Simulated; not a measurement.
```
Te Mo
1.0
     3.46173    0.00000    0.00000
    -1.73086    2.99795    0.00000
     0.00000    0.00000   20.85045
Te Mo
6 3
Direct
  0.00000 0.00000 0.08751
  0.33333 0.66667 0.40890
  0.33333 0.66667 0.76633
  0.33333 0.66667 0.23367
  0.33333 0.66667 0.59110
  0.00000 0.00000 0.91249
  0.33333 0.66667 0.00000
  0.00000 0.00000 0.32128
  0.00000 0.00000 0.67872
```

Space group P-6m2; a cell that goes back to a database of computed crystals (as listed there, or changed since), not necessarily the ambient phase.

Computed with an electronic-structure code, Kohn-Sham DFT of a periodic cell, revPBE with D3(BJ), built-in PAW.

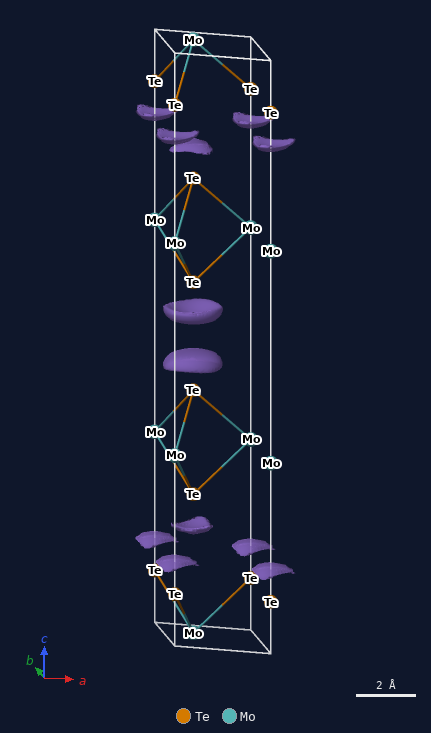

Te2Mo. Isosurface of the electron localisation function at 0.7 (purple), seen slightly off an axis. Only the valence region is drawn (cores and ρ < 0.01 e/Å³ removed). Sticks mark near contacts.

Q: Where are the electrons localised?

A: At this value the surface marks out six lobes on Te, pointing away from the bonds (lone pairs), counted in one cell of 9 atoms. Any copies at cell faces, edges or corners count once.

Values along some short contacts:
Te–Mo (2.71 Å): the ELF is about 0.55 at the midpoint.

The revPBE+D3(BJ) cell relaxation behind this (9 atoms in its input) took 5.4 min (wall time) on 4 threads of Arm Neoverse V2, with a peak memory of 1.1 GiB. Command: `dft run input.yaml --threads 4 --pin off --max-ram 11264MiB --backend cpu --events-out ev --progress --plain --runs-dir out`. The host was shared, so the time is rough. The program was a development build.
